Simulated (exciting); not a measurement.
**Sn: 7 runs along one coordinate**

System: Sn (I4/mmm, 1 atom in the cell).
Method: Kohn-Sham DFT of a periodic cell, PBEsol, all-electron LAPW+lo, shipped species files, no spin polarisation (exciting sodium).

The 7 runs differ only in the geometry, by an even scaling of the cell at fixed fractional positions. The structure derives from a Materials Project entry.

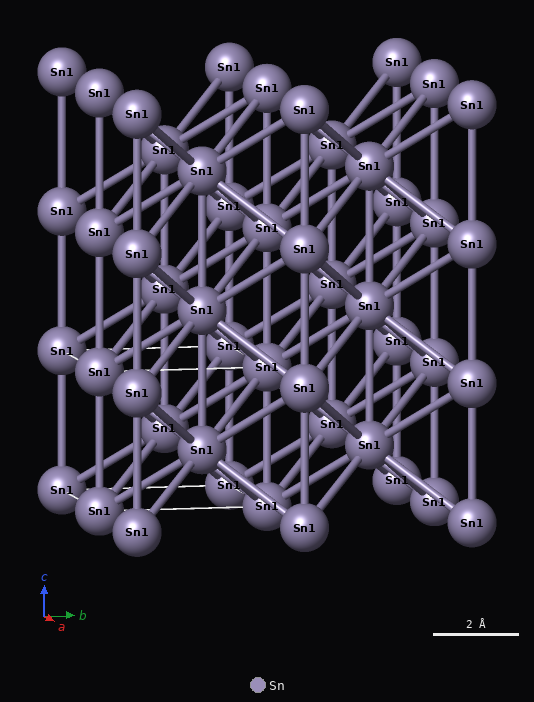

Figure 1. The structure of run 4 (ball-and-stick view of the cell 2 times as large as that of the calculation, set on its symmetry axes, repeated 2 × 2 × 3, seen slightly off an axis; atoms are numbered from 1 in the order of the input). An atom can appear more than once, as a periodic image.

### Input of run 4
```
<input>
  <title>Sn</title>
  <structure speciespath="./" tshift="false">
    <crystal scale="1">
      <basevect>-3.834612241781 3.834612241781 3.138381539080</basevect>
      <basevect>3.834612241781 -3.834612241781 3.138381539080</basevect>
      <basevect>3.834612241781 3.834612241781 -3.138381539080</basevect>
    </crystal>
    <species speciesfile="Sn.xml" rmt="2.3">
      <atom coord="0.000000000000 0.000000000000 0.000000000000"/>
    </species>
  </structure>
  <groundstate do="fromscratch" ngridk="10 10 10" rgkmax="9" gmaxvr="14" lmaxapw="10" lmaxmat="10" lmaxvr="8" xctype="GGA_PBE_SOL" stype="Fermi Dirac" swidth="0.00183747" nempty="8" ValenceRelativity="iora*" epsengy="1e-05" epspot="1e-05" maxscl="60" tforce="true" outputlevel="normal"/>
</input>
```

Command:
```bash
OMP_NUM_THREADS=1 exciting_smp
```

Lattice vectors (Å) and fractional positions of run 4:
```
  -2.029189    2.029189    1.660760
   2.029189   -2.029189    1.660760
   2.029189    2.029189   -1.660760
Sn  0.000000  0.000000  0.000000
```

Run 3 has the same physical settings and fractional positions; its lattice vectors (Å) are:
```
  -2.015570    2.015570    1.649614
   2.015570   -2.015570    1.649614
   2.015570    2.015570   -1.649614
```

### Results, with one run withheld

| run | volume per atom (Å³) | free energy per atom, from the lowest run given (meV) |
| --- | --- | --- |
| 1 | 25.712 | 2.34 |
| 2 | 26.259 | 0.00 |
| 3 | 26.806 | ? |
| 4 | 27.353 | 7.04 |
| 5 | 27.901 | 15.41 |
| 6 | 28.448 | 25.74 |
| 7 | 28.995 | 39.55 |

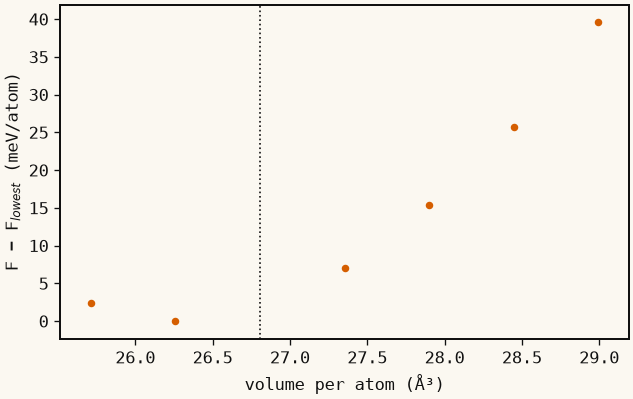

Figure 2. Free energy per atom of the runs given; the dotted line marks run 3.

Estimate the energy of run 3 from the others.

A cubic polynomial in V^(−2/3) (the Birch–Murnaghan form), fitted to the 6 runs given, misses them by at most 0.35 meV per atom. With x = V^(−2/3) − 0.11002 Å⁻², it reads F = 7.5974 − 4779.5 x + 7.5804e+05 x² + 2.118e+06 x³ (meV per atom). At run 3 it gives 1.84 meV per atom, and the run itself gives 1.64. The fit has its minimum at 26.280 Å³ per atom, where V d²F/dV² gives 53.9 GPa. Cell shape and fractional positions are held, so this is the stiffness under even scaling; the relaxed bulk modulus wasn't computed.

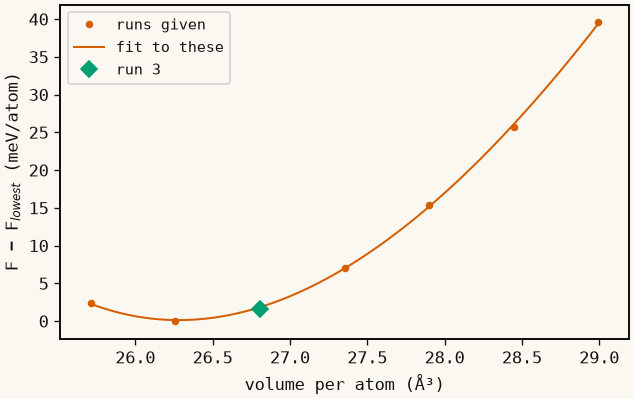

Figure 3. The fit and the withheld run.

### Some lines of the output (run 3)
```
[...]
 Total energy                               :     -6176.34853773
 Fermi energy                               :         0.25873667
 DOS at Fermi energy (states/Ha/cell)       :        14.82167451
 Absolute change in total energy   (target) :  0.394432E-03  ( 0.100000E-04)
 Total energy                               :     -6176.34853820
 Fermi energy                               :         0.25873670
 DOS at Fermi energy (states/Ha/cell)       :        14.82170122
 Absolute change in total energy   (target) :  0.470770E-06  ( 0.100000E-04)
 Total energy                               :     -6176.34854202
 Fermi energy                               :         0.25873671
 DOS at Fermi energy (states/Ha/cell)       :        14.82168381
 Absolute change in total energy   (target) :  0.381789E-05  ( 0.100000E-04)
 Total energy                               :     -6176.34853737
 DOS at Fermi energy (states/Ha/cell)       :        14.82167612
```

Wall times: PBEsol equation of state (6 runs), 48 to 68 s each; PBEsol single point, 61 s. They ran on one thread of Arm Neoverse V1. The times give a sense of scale, and aren't a controlled comparison. The hosts were shared, so the times are rough.
